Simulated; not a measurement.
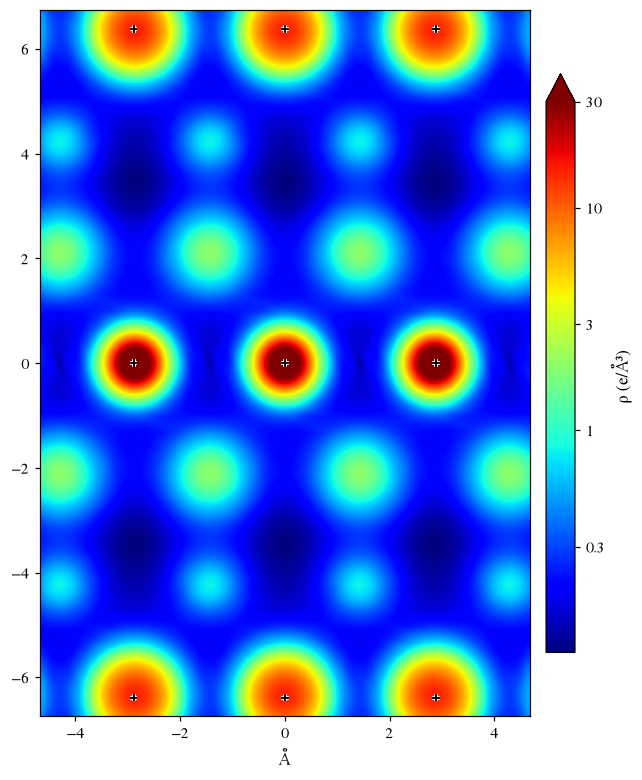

The valence electron density on a plane through atoms (crosses mark nuclei in the plane).

Theory: DFT, PBE, PAW with the program's default frozen-core files, scalar-relativistic.

Candidates:
A. Hf, a = 4.44 Å, b = 4.44 Å, c = 4.44 Å, α = 90.00°, β = 90.00°, γ = 90.00°. Space group Fm-3m; computed pressure about 3 GPa in this cell; spin-polarised.
B. VCl2O, a = 3.33 Å, b = 3.45 Å, c = 12.40 Å, α = 90.00°, β = 90.00°, γ = 90.00°. Space group Immm; a structure from a database of computed crystals, not necessarily the ambient phase; not relaxed (largest force 1.7 eV/Å); computed pressure about 14 GPa in this cell; computed without spin polarisation.
C. CuAu, a = 2.89 Å, b = 2.89 Å, c = 12.77 Å, α = 90.00°, β = 90.00°, γ = 120.00°. Space group R-3m; a structure from a database of computed crystals, not necessarily the ambient phase; computed without spin polarisation.

Which candidate gave the map?

Answer. Candidate C: CuAu on the (010) plane of the conventional cell, which holds Cu and Au. Cu–Cu (2.89 Å): ρ is about 0.13 e/Å³ halfway. Au–Au (2.89 Å): the density is about 0.28 e/Å³ at the midpoint.

Run times: 3 timed runs behind this took 6.3 to 21 s of wall time each, on 1 to 2 threads of Arm Neoverse V1 or Arm Neoverse V2. Launch command of the longest: `dft run input.yaml --threads 1 --pin off --max-ram 3072MiB --backend cpu --events-out ev --progress --plain --runs-dir out`. The hosts were shared, and the program was a development build.
